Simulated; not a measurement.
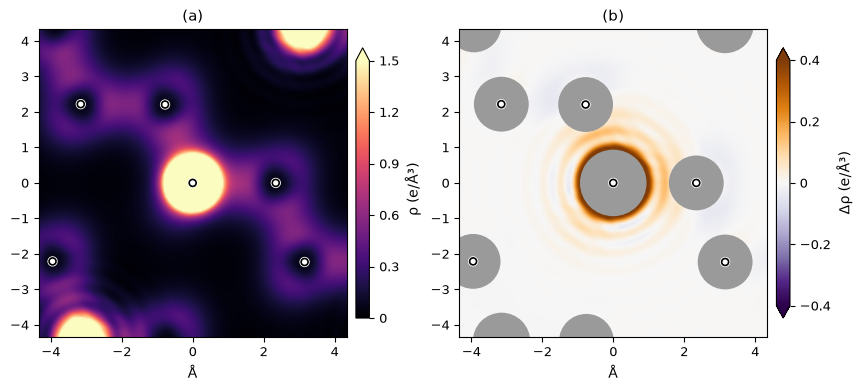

A point defect in Si7Ge, in a 64-site supercell (relaxed): (a) valence pseudo-density and (b) its difference from the perfect crystal, on a plane through the defect site (centre) and two of its neighbours; periodic copies of the defect may show near the edges. Circles mark nuclei; grey discs cover the cores in (b).

Host space group P-43m; k mesh 1×1×1 (Γ alone, too coarse to place levels well against the band edges), Gaussian smearing of 0.05 eV; spin-polarised. The host cell comes from a database of computed structures, not from a measurement. The defect started at one place with small seeded moments; other sites and spin states weren't tried.

Method: DFT PBE, scalar-relativistic, plane waves, PAW.

**Which defect is it: interstitial Li, Re on a germanium site or interstitial H?**

Re on a germanium site: the site holds an atom whose density differs from that of its host twins. Counted by group (filled d shells left out), the cell holds 3 valence electrons more than the perfect one, and no moment. The electron count is odd, yet no moment remains: both spins share partly filled bands (by smearing, or filled at some k-points only), which isn't shown to be the ground state.

Run times: 3 timed runs behind this (inputs of 64 atoms) needed 1.9 s to 2.3 min of wall time each, on 8 threads of Intel Xeon 6975P-C (Granite Rapids). Launch command: `dft run input.yaml --threads 8 --pin off --max-ram 16384MiB --backend cpu --events-out ev --progress --plain --runs-dir out`. The machines were shared, and the program was a development build.
